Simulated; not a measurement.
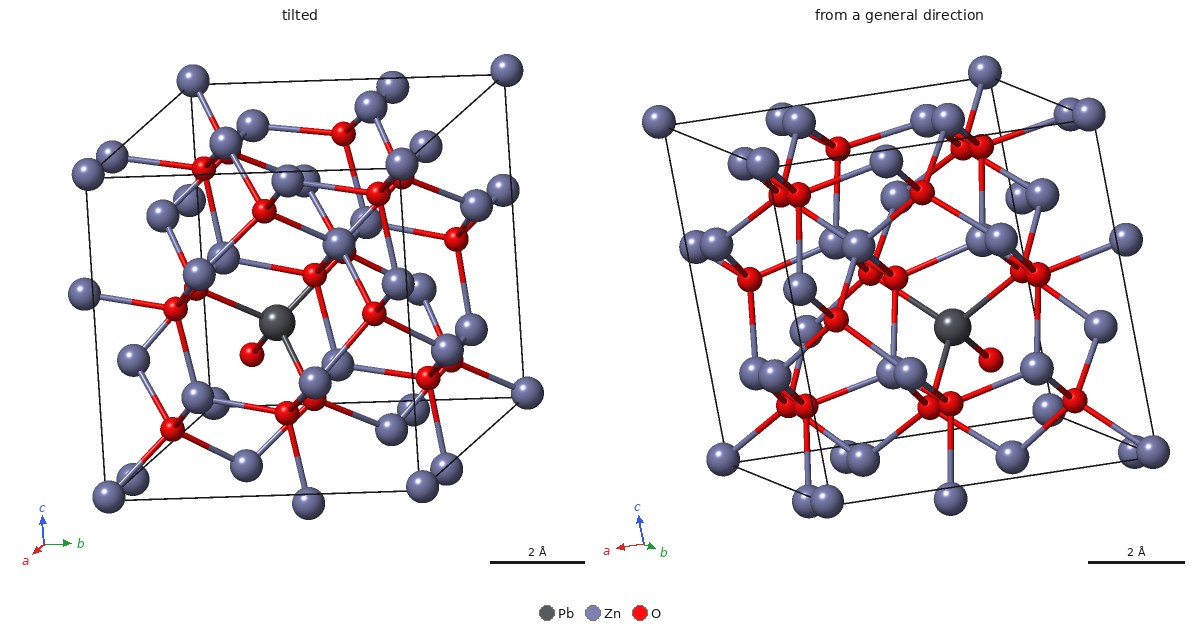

A ball-and-stick rendering, viewed slightly off an axis and from a general direction. Atoms at the boundary of the supercell (the box) are drawn once for each face, edge or corner they touch. The host is ZnO, in a cell of 36 sites, and the cell carries a charge of +2.

> What kind of defect was put in?

Lead on a zinc site (a substitutional impurity). It is bonded to four O in a tetrahedral arrangement at about 2.1 Å.

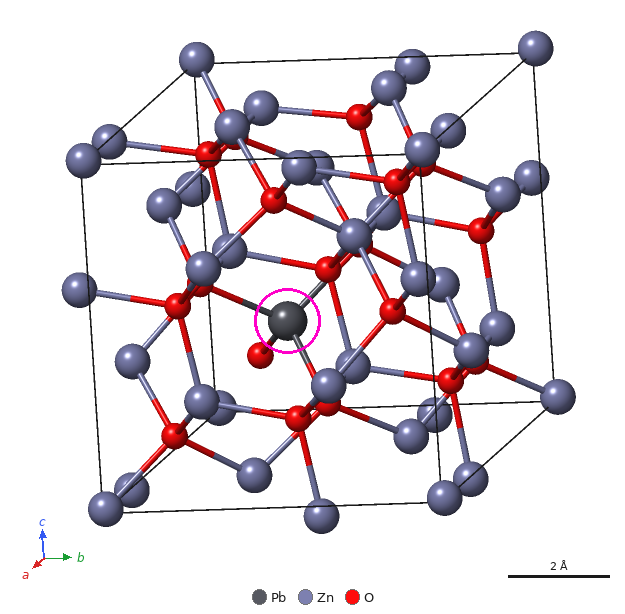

The same cell with a ring at the defect's site.

The atoms were relaxed in the host's cell with DFT PBE, scalar-relativistic, plane waves, PAW.

Run time: the PBE relaxation behind this (36 atoms in its input) needed 1.9 min of wall time on 4 threads of Arm Neoverse V2, with a peak memory of 1.9 GiB. The machine was shared, and the program was a development build.
